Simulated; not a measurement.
**Single-point calculation of ZrSe₂**

- system: ZrSe₂ (slab, 3 atoms in the cell)
- method: DFT PBE+D3(BJ), scalar-relativistic, plane waves, PAW, no spin polarisation

The structure derives from an entry of the Crystallography Open Database. It belongs to a series of runs on one base structure; here: clean surface.

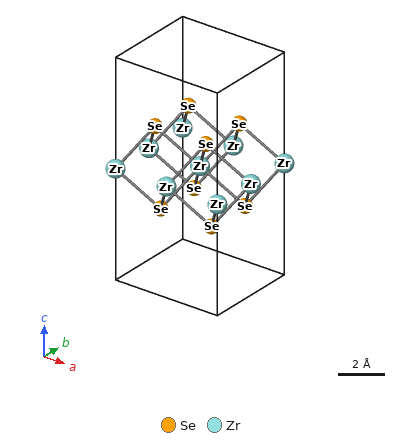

The structure (ball-and-stick view of the 2 × 2 repeat of the cell, with the vacuum cut short, seen slightly off an axis). Near neighbours in the crystal (not all of them lie inside the picture): Se has 3 Zr at 2.69 Å; Zr has 6 Se at 2.69 Å.

Key numbers

- outcome: converged
- electrons treated: 44
- free energy: −15126.8733 eV
- vacuum level above the Fermi level, top face: 5.33 eV
- vacuum level above the Fermi level, bottom face: 5.34 eV
- Fermi energy: −1.089 eV
- gap on the k-point mesh: 0.39 eV
- vacuum level above the Fermi level (upper face): 5.33 eV
- largest force (length of the vector): 0.012 eV/Å
- hardware: 4 threads of Arm Neoverse N1, 24 GiB of memory available, shared host
- wall time: 47 s (CPU time 3.1 min)
- peak memory: 0.91 GiB

Input file
```yaml
crystal:
  lattice:
    - [3.7564115474, 0.0, 0.0]
    - [-1.8782057737, 3.2531478271, 0.0]
    - [0.0, 0.0, 21.1884852918]
  atoms:
    - { symbol: Se, position: [0.6666666667, 0.3333333333, 0.4247590083] }
    - { symbol: Zr, position: [0.0, 0.0, 0.5000000049] }
    - { symbol: Se, position: [0.3333333333, 0.6666666667, 0.5752409917] }
basis:
  ecutwfc: 420
  fft_grid_basis: typed
kpoints:
  mp_grid: { grid: [33, 33, 1] }
hamiltonian:
  xc: pbe
  dispersion: d3bj
scf:
  occupations: { method: gaussian, width: 0.05 }
output:
  forces: true
  eigenvalues: true
  band_densities:
    - { e_range: [-2.2, -1.4] }
    - { e_range: [-1.4, -0.8] }
    - { e_range: [-0.8, -0.45] }
    - { e_range: [-0.45, 0.0] }
    - { e_range: [0.0, 0.45] }
    - { e_range: [0.45, 0.8] }
    - { e_range: [0.8, 1.4] }
    - { e_range: [1.4, 2.0] }
  band_residual_tolerance: 1.0e-05
  write_potential: true
  elf: true
  write_density: true
  volumetric_format: npy
efield:
  axis: 3
  dipole_correction: true
  ramp_width: 0.04
checkpoint:
  read: start.run
  write: ck
  compress: false
  write_wavefunctions: false
  write_every: 100000
```

Run as:
```bash
dft run input.yaml --threads 4 --pin off --max-ram 5898MiB --backend cpu --events-out ev --progress --plain --runs-dir out
```

The program's output
```
Engine: dft, aarch64-unknown-linux-gnu
Pseudopotentials: kind: paw
Pseudopotential: Se, paw, valence charge 16, recommended cutoff 420 eV (normal), Se.paw
Pseudopotential: Zr, paw, valence charge 12, recommended cutoff 420 eV (normal), Zr.paw
Functional definition: PBE
  parameter kappa = 0.804
  parameter beta = 0.06672455060314922
  exchange = pbe_x(kappa = kappa, mu = beta*pi^2/3)
  correlation = pbe_c(beta = beta)
Crystal: 3 atoms, lattice volume = 258.927 Å³
Basis set: ecut = 420 eV, 5087 PW (Γ), exchange–correlation on 54×54×288 points (8 copies of the dense FFT grid, shifted against one another)
Bands: 27, of which v1, the nominal top of the filled ones, is band 22 counted from 1 (21 counted from 0)
Symmetry: 6 space group operations
k-points: 108 of 1089 (time reversal used)
Non-local potential: Se, projectors of the file, l = 0: 2, l = 1: 2, l = 2: 3, l = 3: 1
Non-local potential: Zr, projectors of the file, l = 0: 3, l = 1: 2, l = 2: 2, l = 3: 2
PAW form: soft (Blöchl's): semilocal exchange-correlation on the pseudo side does not see the compensation charge
PAW one-centre angular grid: Se, 590 points (default); XC on 64 Gauss nodes
PAW one-centre angular grid: Zr, 590 points (default); XC on 64 Gauss nodes
Initial density: read from a saved state, or passed on in memory by an earlier SCF of this step, an earlier step, the calling program or the single point that the run made first
Initial wavefunctions: pseudopotential atomic-orbital guess
Functional: x = pbe(κ = 0.804, μ = 0.2195149727645171), c = pbe(β = 0.06672455060314922)
iter 1 solved again at ethr=6.61e-8 eV; its pass at ethr=3.10e-3 eV (dr2=2.91e-5 eV) is discarded
SCF iter   1: F=—  HF=-15126.873311 eV  |F-HF|=—  |Δ(HF+E_count)|=         —  Δρ=7.79e-5  dr2=3.25e-5  ethr=6.61e-8  p=0.000 e·Å  D=8.20e-7 V/Å  ΔV_dip=-0.00 eV  dr2_dipole=5.98e-11  V_vac-E_F(+/−)=5.33/5.33 eV  ⟨swp⟩=4.7  Hψ=23134  notcnv=0
efield: sawtooth ramp at fractional position 0.9800 (handed on by an earlier solve), width 0.0400; the density the first Hamiltonian is built on has a dipole p = 0.000 e·Å; the dipole correction subtracts the counter field D = 8.20e-7 V/Å, which shifts the + side's vacuum level by -0.00 eV against the − side's; the planar-averaged density in the ramp window peaks in size at 4.3e-6 e/Å³
preconditioner: auto → Resta (q_TF=auto, 2.031 Å⁻¹)  ε∞=2.4  [insulator: Δε(μ)=0.382 eV  Ē_g=7.830 eV  σ=0.050 eV  W_gap=1.00  n_scr=42 (ndim 8)  ℏωp=9.2 eV  f_vac=0.689  D(μ)=0.00/eV (n_scr^D=0)  ε∞_Penn≈2.4  vacuum switching on, ρ_ref=4.4e-3 e/Å³]
SCF iter   2: F=—  HF=-15126.873293 eV  |F-HF|=—  |Δ(HF+E_count)|=   1.73e-5  Δρ=3.66e-5  dr2=1.01e-5  ethr=6.61e-8  p=-0.000 e·Å  D=-1.14e-6 V/Å  ΔV_dip=0.00 eV  dr2_dipole=1.03e-10  V_vac-E_F(+/−)=5.33/5.33 eV  ⟨swp⟩=2.0  Hψ=3705  notcnv=0
SCF iter   3: F=—  HF=-15126.873292 eV  |F-HF|=—  |Δ(HF+E_count)|=   1.71e-6  Δρ=1.65e-5  dr2=6.42e-7  ethr=2.29e-8  p=0.000 e·Å  D=5.08e-7 V/Å  ΔV_dip=-0.00 eV  dr2_dipole=2.33e-11  V_vac-E_F(+/−)=5.33/5.33 eV  ⟨swp⟩=2.0  Hψ=3561  notcnv=0
SCF iter   4: F=-15126.873292 eV  HF=-15126.873292 eV  |F-HF|=1.39e-8  |Δ(HF+E_count)|=   5.02e-8  Δρ=3.87e-6  dr2=2.84e-8  ethr=2.27e-10  p=-0.000 e·Å  D=-1.79e-6 V/Å  ΔV_dip=0.00 eV  dr2_dipole=2.71e-10  V_vac-E_F(+/−)=5.33/5.33 eV  ⟨swp⟩=17.1  Hψ=24709  notcnv=0
SCF 1 converged in 4 iterations: F = -15126.873292 eV  dr2 = 2.84e-8
  greatest PAW one-centre occupation: 1.000 electrons in one spin orbital (limit 2), on the Se atom at site 0 (counted from 0), in its partial waves of l = 2
```

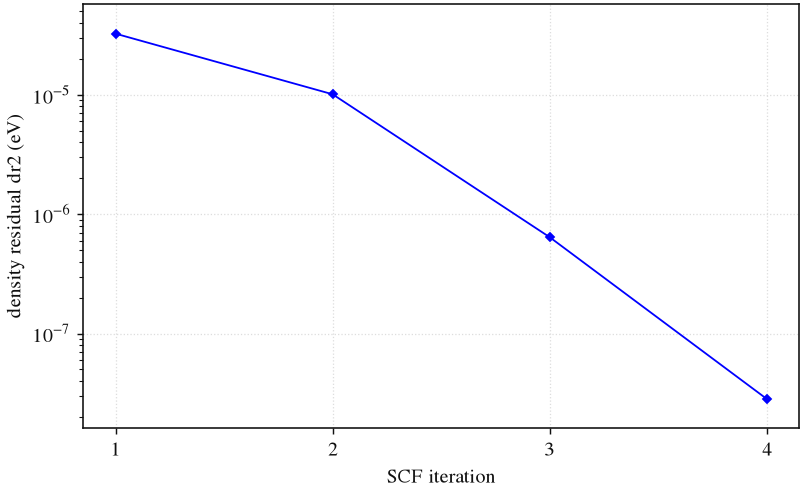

Convergence of the self-consistent field: density residual dr2 against the SCF iteration. The residual falls at every step.

```
NSCF: frozen V_eff on 50 k-points
efield: sawtooth ramp at fractional position 0.9800 (kept from the solve that this one continues, or follows in the run), width 0.0400; the density the first Hamiltonian is built on has a dipole p = -0.000 e·Å; the dipole correction subtracts the counter field D = -1.79e-6 V/Å, which shifts the + side's vacuum level by +0.00 eV against the − side's; the planar-averaged density in the ramp window peaks in size at 4.3e-6 e/Å³
SCF converged after 4 iterations
Free energy (F): -15126.873292 eV
Harris-Foulkes:  -15126.873292 eV  (|F-HF|=1.39e-8)
Internal energy: -15126.873292 eV  (E = F + TS)
E sigma→0 (E₀):  -15126.873292 eV
Fermi energy:    -1.089386 eV
Dipole field:    D = 0.000018 V/Å  (p = 0.000025 e·Å, saw-weighted, corrected)
Work function:   Φ+ = 5.3347 eV   Φ− = 5.3351 eV
Levels:          The Fermi level and band energies are counted from a zero that moves with the ramp; work functions are not
--- Per-component energies (eV) ---
  E_band       = -1335.494419
  E_kinetic    = 570.103074
  E_local      = -35100.823765  (includes V_loc(G=0)·N_el)
  E_nonlocal   = -1114.130366
  E_hartree    = 17169.034344
  E_xc         = -371.055747
  E_vxc        = -388.429234  (∫ρ·V_xc dr)
  E_paw        = -6775.250678  (= ΣΔE_a)
  E_vpaw       = 359.714710  (= ΣTr[D̂ρ^β])
  E_aug_tail   = -0.001161  (compensation charges beyond the density's cutoff)
  E_efield     = 0.000000  (sawtooth field / dipole correction)
  E_vefield    = 0.000000  (∫n·V_field dr)
  E_ewald      = 10496.069746
  E_disp       = -0.818738  (pairwise vdW)
  E_smearing   = -0.000000  (= −TS)
  E_closure    = 0.000000  (closes the sum)
  Σ components = -15126.873292   (vs F -15126.873292, Δ=0.00e0)
--- Forces (eV/Å), atoms counted from 1 ---
  atom   1  Se     0.00000000     0.00000000     0.01198940
  atom   2  Zr     0.00000000    -0.00000000     0.00001648
  atom   3  Se     0.00000000    -0.00000000    -0.01201603
  max |Σ_I F_I| component: 1.01e-5 eV/Å
--- Band table (eV; the first three rows and the last of 108) ---
  k-point 0: bands = ["-50.7198", "-48.1397", "-48.1397", "-48.1395", "-48.1395", "-48.1330", "-48.1330", "-48.1328", "-48.1328", "-48.1321", "-48.1320", "-28.7660", "-28.6518", "-28.6518", "-14.3131", "-13.4318", "-5.4359", "-3.7806", "-3.7806", "-2.5230", "-1.2782", "-1.2782", "-0.1751", "-0.1751", "0.3432", "3.1949", "3.1949"]
  k-point 1: bands = ["-50.7197", "-48.1397", "-48.1397", "-48.1395", "-48.1395", "-48.1330", "-48.1330", "-48.1328", "-48.1328", "-48.1321", "-48.1320", "-28.7656", "-28.6536", "-28.6522", "-14.3046", "-13.4313", "-5.4238", "-3.8167", "-3.7759", "-2.4891", "-1.3781", "-1.3221", "-0.1486", "-0.1278", "0.3657", "3.1057", "3.1872"]
  k-point 2: bands = ["-50.7194", "-48.1397", "-48.1396", "-48.1395", "-48.1395", "-48.1330", "-48.1330", "-48.1328", "-48.1328", "-48.1321", "-48.1320", "-28.7643", "-28.6591", "-28.6533", "-14.2795", "-13.4298", "-5.3880", "-3.9118", "-3.7621", "-2.4022", "-1.6308", "-1.4344", "-0.1121", "-0.0063", "0.4349", "2.9104", "3.1660"]
  k-point 107: bands = ["-50.7069", "-48.1396", "-48.1395", "-48.1394", "-48.1364", "-48.1328", "-48.1328", "-48.1328", "-48.1326", "-48.1316", "-48.1316", "-28.7883", "-28.7883", "-28.7114", "-13.2310", "-13.2310", "-4.8011", "-4.8011", "-4.7746", "-3.4774", "-3.4774", "-3.3352", "0.6250", "1.1291", "1.1291", "3.1431", "3.1431"]
--- Band densities, each state counted as filled ---
  window                                       electrons  max residual (eV)  cut levels
  e_range: [-2.2, -1.4]                         2.172635             3.6e-9           0
  e_range: [-1.4, -0.8]                         1.443526             3.5e-9           0
  e_range: [-0.8, -0.45]                        0.176309             3.3e-9           0
  e_range: [-0.45, 0]                           0.047750             2.8e-9           0
  e_range: [0, 0.45]                            0.275482             3.5e-6           0
  e_range: [0.45, 0.8]                          0.451791             3.3e-6           0
  e_range: [0.8, 1.4]                           1.204775             3.5e-6           0
  e_range: [1.4, 2]                             1.206612             3.0e-6           0
```

File band_densities.tsv
```
# window	n_electrons	max_residual_ev	n_cut_levels
# fermi_ev = -1.089386
# range_zeros_ev = -1.089386
# range_zeros_ev: from where a range's energies are measured, in spin up and in spin down where the run solves two channels
e_range_-2.2_-1.4	2.172635	3.583e-9	0
e_range_-1.4_-0.8	1.443526	3.527e-9	0
e_range_-0.8_-0.45	0.176309	3.341e-9	0
e_range_-0.45_0	0.047750	2.837e-9	0
e_range_0_0.45	0.275482	3.466e-6	0
e_range_0.45_0.8	0.451791	3.348e-6	0
e_range_0.8_1.4	1.204775	3.510e-6	0
e_range_1.4_2	1.206612	2.958e-6	0
```

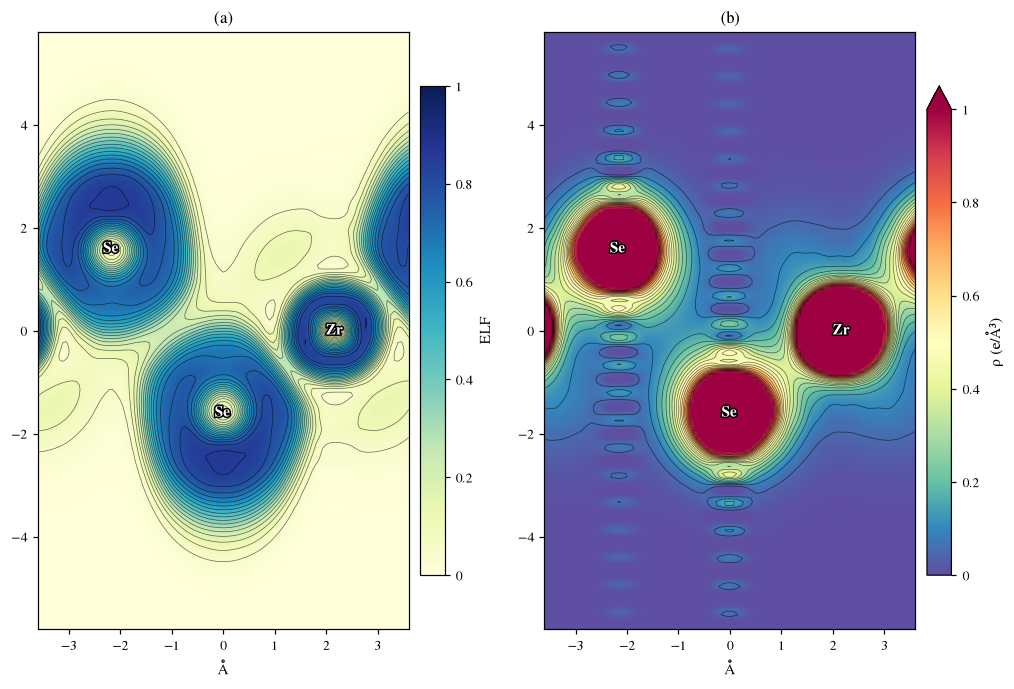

(a) electron localisation function; (b) valence pseudo-density on the (110) plane of the calculation cell, a cut from vacuum to vacuum. Atoms in the plane: Se and Zr. Zr–Se (2.69 Å): ρ at the midpoint is about 0.39 e/Å³; the ELF is about 0.45 at the midpoint. The density dies away to nearly zero in the vacuum. The strong features right at Zr lie inside the PAW spheres (semicore, d or f shells) and say nothing about bonding. The plotted fields are those of the smooth pseudo-waves, so they aren't physical inside the PAW spheres.

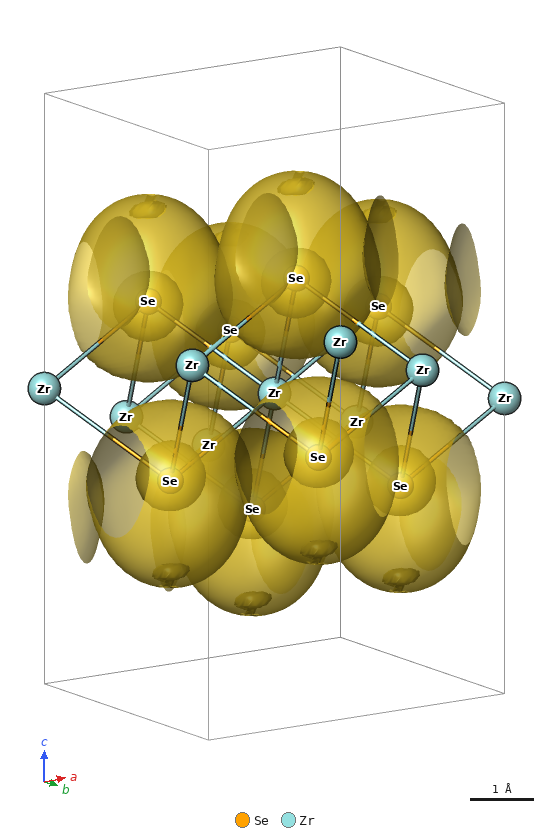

Isosurface of the electron localisation function at 0.65 (yellow), seen at an oblique angle. Core shells and regions of very low density are left out. Sticks mark near contacts. Counts are for one cell; the picture repeats the cell along the surface.  Values along some short contacts: Zr–Se (2.69 Å): the ELF is about 0.45 at the midpoint.
